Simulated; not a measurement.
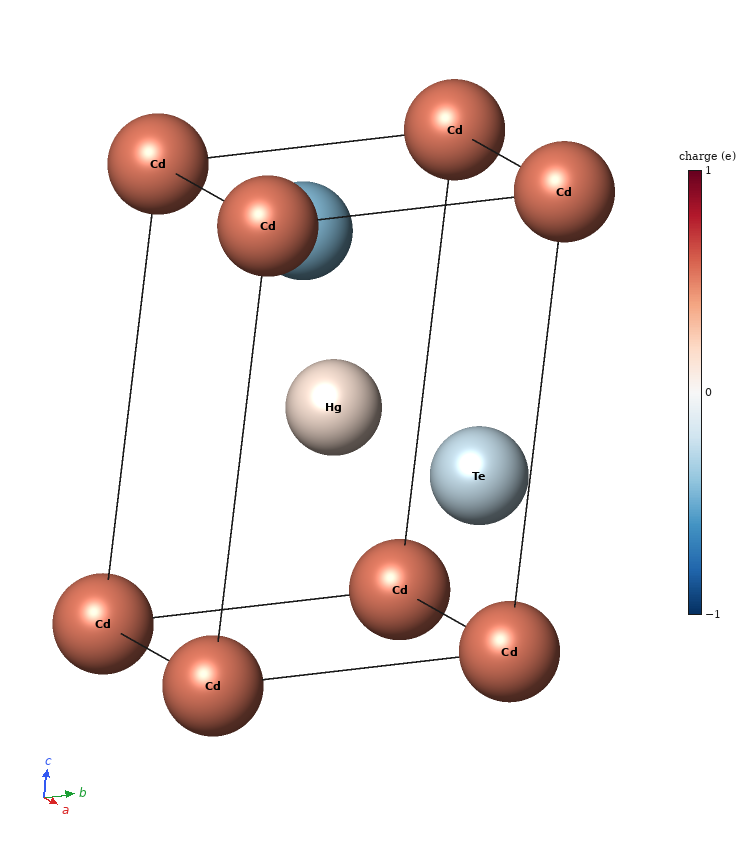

An orthographic spheres-only view of the structure, slightly off an axis. Lines trace the edges of the cell (the run's own, in a reduced setting). The atoms of this CdHgTe$_{2}$ cell are coloured by their Bader charge.

Electronic-structure method: DFT PBE, scalar-relativistic, plane waves, PAW. Parameters: wavefunction cutoff 420 eV, k-points about 0.13 Å⁻¹ apart, Gaussian smearing of 0.1 eV, no spin polarisation.

> Which atoms are positive and which negative?

Most positive: Cd; most negative: Te. Charges: about Cd +0.5 e; Hg +0.1 e; Te -0.4 to -0.2 e.

The structure was taken from a structure listed in the Materials Project. Earlier steps of the study may have refined or changed the cell and positions. The program was used for an electronic-structure calculation on it.

Timing: a run of the PBE single point behind this (4 atoms in its input) took 6 min (wall time) on one thread of AMD EPYC 7R13 (Zen 3). The host was shared, so the time is rough. The program was a development build.
